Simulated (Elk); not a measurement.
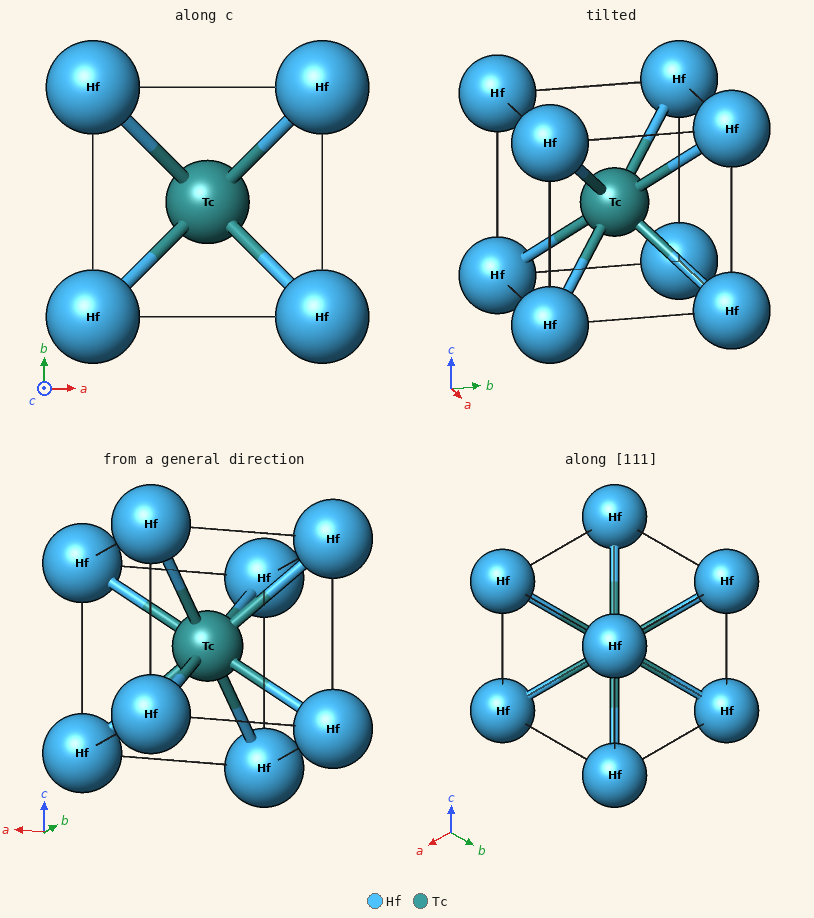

Drawn in the ball-and-stick manner and seen along the c axis, slightly off an axis, from a general direction and along [111]. One conventional unit cell is framed, with atoms on its boundary repeated.

Unit-cell dimensions: a = 3.270 Å, b = 3.270 Å, c = 3.270 Å, α = 90.00°, β = 90.00°, γ = 90.00°.

**Determine the stoichiometry.**

HfTc. The cell holds 1 Hf, 1 Tc, counting shared atoms by their share.

**Which space group does it belong to?**

Pm-3m (No. 221), with Hf on 1a and Tc on 1b.

**Which textbook structure type do you recognise?**

Caesium chloride (CsCl, B2) type.

**How many neighbours does Tc have, and of what kind?**

Each Tc has eight Hf in a cubic arrangement at about 2.8 Å. Some metal-metal contacts may not be counted.

**How far does the bonding extend?**

The bonds build a three-dimensional framework.

The structure comes from a structure as deposited in the Crystallography Open Database. Earlier steps of the study may have refined or changed the cell and positions. It was set up as input for a calculation with Elk.

Cost: the Elk run behind this (2 atoms in its input) lasted 1.9 min of wall time on one thread (processor not recorded).
